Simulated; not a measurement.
**ZnS: a changed input and its effect**

System: ZnS (I-4m2, 2 atoms in the cell).
Method of run 1: DFT r2SCAN, scalar-relativistic, plane waves, PAW, no spin polarisation.

The structure derives from an entry of the Crystallography Open Database. Text and figures count atoms from 1; the logs count them from 0 in places.

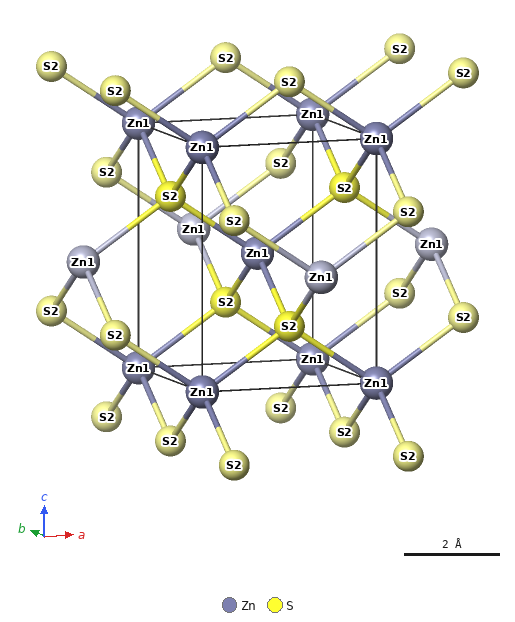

Fig. 1: The structure (ball-and-stick view of the cell 2 times as large as that of the calculation, set on its symmetry axes, seen slightly off an axis; neighbours outside the cell are drawn fainter; atoms are numbered from 1 in the order of the input). An atom can appear more than once, as a periodic image.

### Input, run 1
```yaml
crystal:
  lattice:
    - [0.0, 2.7857895, 2.6235105]
    - [2.7857895, 0.0, 2.6235105]
    - [2.7857895, 2.7857895, 0.0]
  atoms:
    - { symbol: Zn, position: [0.0, 0.0, 0.0] }
    - { symbol: S, position: [0.75, 0.75, 0.75] }
basis:
  ecutwfc: 500
kpoints:
  mp_grid: { grid: [8, 8, 8] }
hamiltonian:
  xc: r2scan
scf:
  occupations: { method: gaussian, width: 0.05 }
output:
  forces: true
  stress: true
  eigenvalues: true
```

Command:
```bash
dft run input.yaml --threads 1 --pin off --max-ram 2560MiB --backend cpu --events-out ev --progress --plain --runs-dir out
```

Hardware: 1 thread of Intel Xeon @ 2.50GHz (Skylake/Cascade Lake), 189 GiB of memory available, shared host.

### Output, shortened to warnings, some set-up lines, iterations and results (run 1)
```
Basis set: ecut = 500 eV, 1009 PW (Γ), exchange–correlation on 120×120×120 points (64 copies of the dense FFT grid, shifted against one another)
Symmetry: 8 space group operations
k-points: 59 of 512 (time reversal used)
Initial density: superposition of atomic densities (neutral atoms: chi_scale 0, normalization atom), corrected by the library's trained network
[...]
SCF iter   1: F=—  HF=-4233.426650 eV  |F-HF|=—  |Δ(HF+E_count)|=         —  Δρ=1.52e-2  dr2=4.63e-2  dr2_τ=5.72e-3  ethr=1.77e-3  ⟨swp⟩=5.3  Hψ=4578  notcnv=0
SCF iter   2: F=—  HF=-4233.427502 eV  |F-HF|=—  |Δ(HF+E_count)|=   8.52e-4  Δρ=4.32e-3  dr2=7.96e-3  dr2_τ=3.38e-4  ethr=2.57e-4  ⟨swp⟩=2.4  Hψ=1991  notcnv=0
SCF iter   3: F=—  HF=-4233.422600 eV  |F-HF|=—  |Δ(HF+E_count)|=   4.90e-3  Δρ=2.90e-3  dr2=1.42e-3  dr2_τ=8.58e-6  ethr=4.42e-5  ⟨swp⟩=2.0  Hψ=1475  notcnv=0
SCF iter   4: F=—  HF=-4233.422883 eV  |F-HF|=—  |Δ(HF+E_count)|=   2.83e-4  Δρ=1.93e-4  dr2=2.38e-5  dr2_τ=1.17e-6  ethr=7.87e-6  ⟨swp⟩=2.0  Hψ=1716  notcnv=0
SCF iter   5: F=—  HF=-4233.422877 eV  |F-HF|=—  |Δ(HF+E_count)|=   6.63e-6  Δρ=9.06e-5  dr2=2.96e-6  dr2_τ=3.50e-8  ethr=1.32e-7  ⟨swp⟩=2.0  Hψ=923  notcnv=0
SCF iter   6: F=-4233.422876 eV  HF=-4233.422876 eV  |F-HF|=1.08e-8  |Δ(HF+E_count)|=   2.66e-7  Δρ=7.19e-6  dr2=8.92e-9  dr2_τ=1.50e-9  ethr=5.56e-10  ⟨swp⟩=3.2  Hψ=3392  …
SCF 1 converged in 6 iterations: F = -4233.422876 eV  dr2 = 8.92e-9
SCF converged after 6 iterations
Free energy (F): -4233.422876 eV
Harris-Foulkes:  -4233.422876 eV  (|F-HF|=1.08e-8)
Internal energy: -4233.422876 eV  (E = F + TS)
E sigma→0 (E₀):  -4233.422876 eV
Fermi energy:    6.417683 eV
--- Per-component energies (eV) ---
  E_band       = -7.924760
  E_kinetic    = 236.473102
  E_local      = -2066.011881  (includes V_loc(G=0)·N_el)
  E_nonlocal   = 646.970582
  E_hartree    = 865.810120
  E_xc         = -215.149973
  E_vxc        = -147.337559  (∫ρ·V_xc dr)
  E_paw        = -2460.421816  (= ΣΔE_a)
  E_vpaw       = -416.934547  (= ΣTr[D̂ρ^β])
  E_aug_tail   = -0.000051  (compensation charges beyond the density's cutoff)
  E_vtau       = 7.296987  (kinetic-family band-sum trace: ∫τ·v_τ [+ j·A + Jᵃ·Aᵃ] dr)
  E_ewald      = -1240.800574
  E_core_change = -0.292385  (= ΣΔE_core)
  E_smearing   = -0.000000  (= −TS)
  E_closure    = 0.000000  (closes the sum)
  Σ components = -4233.422876   (vs F -4233.422876, Δ=0.00e0)
--- Forces (eV/Å), atoms counted from 1 ---
  atom   1  Zn     0.00000000    -0.00000000    -0.00000000
  atom   2  S     -0.00000000     0.00000000    -0.00000000
  max |Σ_I F_I| component: 5.55e-17 eV/Å
--- Stress (GPa, compression-positive) ---
       -3.752008      -0.000000       0.000000
       -0.000000      -3.752008      -0.000000
        0.000000      -0.000000      -1.365284
  P = ⅓ Tr σ = -2.9564 GPa (-29.564 kbar)
```

For run 2 the input was changed thus:
```diff
-    - [0.0, 2.7857895, 2.6235105]
-    - [2.7857895, 0.0, 2.6235105]
+    - [0.0, 2.7857895, 2.7857895]
+    - [2.7857895, 0.0, 2.7857895]
```

How does run 2 compare with run 1?

With the same functional and potentials, run 2 lies 30.6 meV per atom higher. The gap on the mesh goes from 2.39 to 2.25 eV. The pressure goes from −2.96 to −6.32 GPa. The volume per atom goes from 20.36 to 21.62 Å³. The number of SCF iterations is the same. The irreducible k-points go from 59 to 29. The plane waves at Γ go from 1009 to 1067. On the same kind of shared host run 2 took about 0.61 times as long.

### Output, shortened to warnings, some set-up lines, iterations and results (run 2)
```
Basis set: ecut = 500 eV, 1067 PW (Γ), exchange–correlation on 120×120×120 points (64 copies of the dense FFT grid, shifted against one another)
Symmetry: 24 space group operations
k-points: 29 of 512 (time reversal used)
Initial density: superposition of atomic densities (neutral atoms: chi_scale 0, normalization atom), corrected by the library's trained network
[...]
SCF iter   1: F=—  HF=-4233.367384 eV  |F-HF|=—  |Δ(HF+E_count)|=         —  Δρ=1.48e-2  dr2=4.59e-2  dr2_τ=4.72e-3  ethr=1.77e-3  ⟨swp⟩=5.4  Hψ=2214  notcnv=0
SCF iter   2: F=—  HF=-4233.365929 eV  |F-HF|=—  |Δ(HF+E_count)|=   1.45e-3  Δρ=3.93e-3  dr2=7.44e-3  dr2_τ=3.22e-4  ethr=2.55e-4  ⟨swp⟩=2.3  Hψ=972  notcnv=0
SCF iter   3: F=—  HF=-4233.361381 eV  |F-HF|=—  |Δ(HF+E_count)|=   4.55e-3  Δρ=2.84e-3  dr2=1.47e-3  dr2_τ=8.84e-6  ethr=4.13e-5  ⟨swp⟩=2.0  Hψ=725  notcnv=0
SCF iter   4: F=—  HF=-4233.361618 eV  |F-HF|=—  |Δ(HF+E_count)|=   2.37e-4  Δρ=1.82e-4  dr2=1.10e-5  dr2_τ=3.34e-7  ethr=8.16e-6  ⟨swp⟩=1.6  Hψ=698  notcnv=0
SCF iter   5: F=—  HF=-4233.361620 eV  |F-HF|=—  |Δ(HF+E_count)|=   2.44e-6  Δρ=2.47e-5  dr2=1.24e-7  dr2_τ=4.41e-8  ethr=6.14e-8  ⟨swp⟩=2.0  Hψ=638  notcnv=0
SCF iter   6: F=-4233.361621 eV  HF=-4233.361621 eV  |F-HF|=1.71e-8  |Δ(HF+E_count)|=   2.28e-7  Δρ=8.64e-6  dr2=1.55e-8  dr2_τ=1.76e-9  ethr=5.56e-10  ⟨swp⟩=5.3  Hψ=1834  …
SCF 1 converged in 6 iterations: F = -4233.361621 eV  dr2 = 1.55e-8
SCF converged after 6 iterations
Free energy (F): -4233.361621 eV
Harris-Foulkes:  -4233.361621 eV  (|F-HF|=1.71e-8)
Internal energy: -4233.361621 eV  (E = F + TS)
E sigma→0 (E₀):  -4233.361621 eV
Fermi energy:    5.501526 eV
--- Per-component energies (eV) ---
  E_band       = -17.943035
  E_kinetic    = 235.041083
  E_local      = -2105.600287  (includes V_loc(G=0)·N_el)
  E_nonlocal   = 647.437318
  E_hartree    = 881.094861
  E_xc         = -214.289767
  E_vxc        = -146.148320  (∫ρ·V_xc dr)
  E_paw        = -2461.071580  (= ΣΔE_a)
  E_vpaw       = -418.116473  (= ΣTr[D̂ρ^β])
  E_aug_tail   = -0.000049  (compensation charges beyond the density's cutoff)
  E_vtau       = 7.255710  (kinetic-family band-sum trace: ∫τ·v_τ [+ j·A + Jᵃ·Aᵃ] dr)
  E_ewald      = -1215.680816
  E_core_change = -0.292385  (= ΣΔE_core)
  E_smearing   = -0.000000  (= −TS)
  E_closure    = 0.000000  (closes the sum)
  Σ components = -4233.361621   (vs F -4233.361621, Δ=0.00e0)
--- Forces (eV/Å), atoms counted from 1 ---
  atom   1  Zn    -0.00000000     0.00000000     0.00000000
  atom   2  S      0.00000000    -0.00000000     0.00000000
  max |Σ_I F_I| component: 2.78e-17 eV/Å
--- Stress (GPa, compression-positive) ---
       -6.322858       0.000000      -0.000000
        0.000000      -6.322858       0.000000
       -0.000000       0.000000      -6.322858
  P = ⅓ Tr σ = -6.3229 GPa (-63.229 kbar)
```

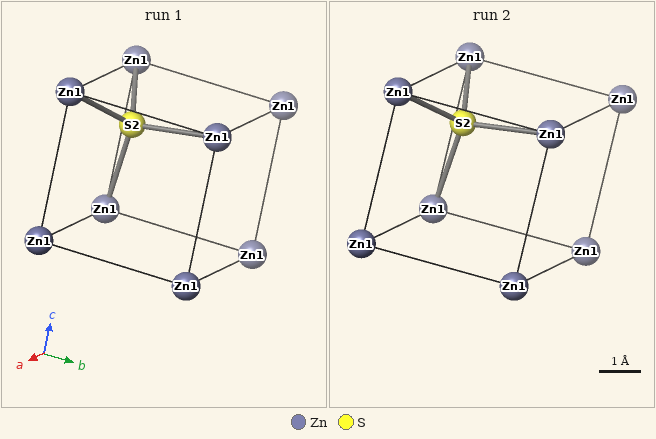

Fig. 2: The two input geometries at one scale (ball-and-stick view of the reduced cell, seen slightly off an axis). No atom moves by more than 0.005 Å relative to the cell. The volume changes by +6.2 %, with a = b = c 3.827 → 3.940 Å (+3.0 %), α 93.4° → 90.0°, β 118.0° → 120.0°, γ 118.0° → 120.0°. Among the contacts that change: Zn1–S2 2.367 → 2.413 Å.

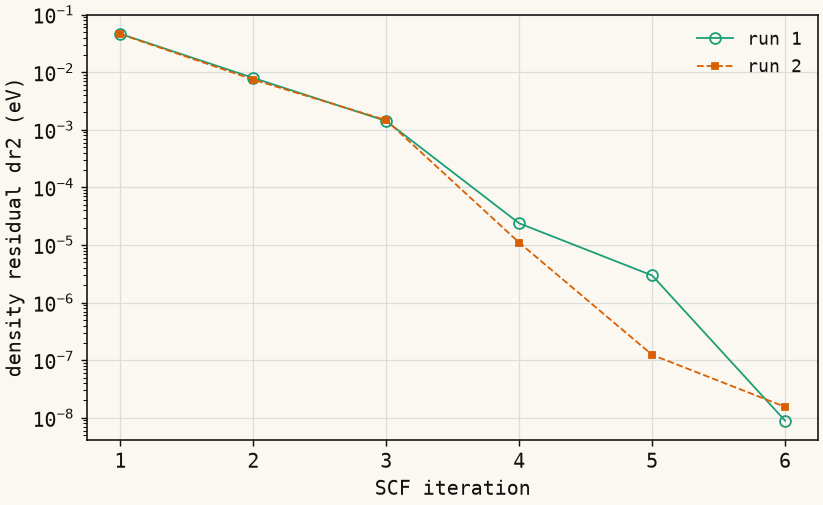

Fig. 3: Convergence of the two runs: density residual dr2 against the SCF iteration. Run 1 takes 6 iterations in all, and run 2 takes 6.

### The two runs side by side

| quantity | run 1 | run 2 |
| --- | --- | --- |
| outcome | converged | converged |
| free energy per atom (eV) | −2116.7114 | −2116.6808 |
| gap on the mesh (eV) | 2.39 | 2.25 |
| pressure (GPa) | −2.96 | −6.32 |
| volume per atom (Å³) | 20.36 | 21.62 |
| largest force (eV/Å) | 0.000 | 0.000 |
| SCF iterations | 6 | 6 |
| irreducible k-points | 59 | 29 |
| plane waves at Γ | 1009 | 1067 |
| wall time (shared host) | 12 s | 7.1 s |

For run 2: The cell is under a tension of 6.3 GPa at this level, so it is not at its volume of zero pressure.
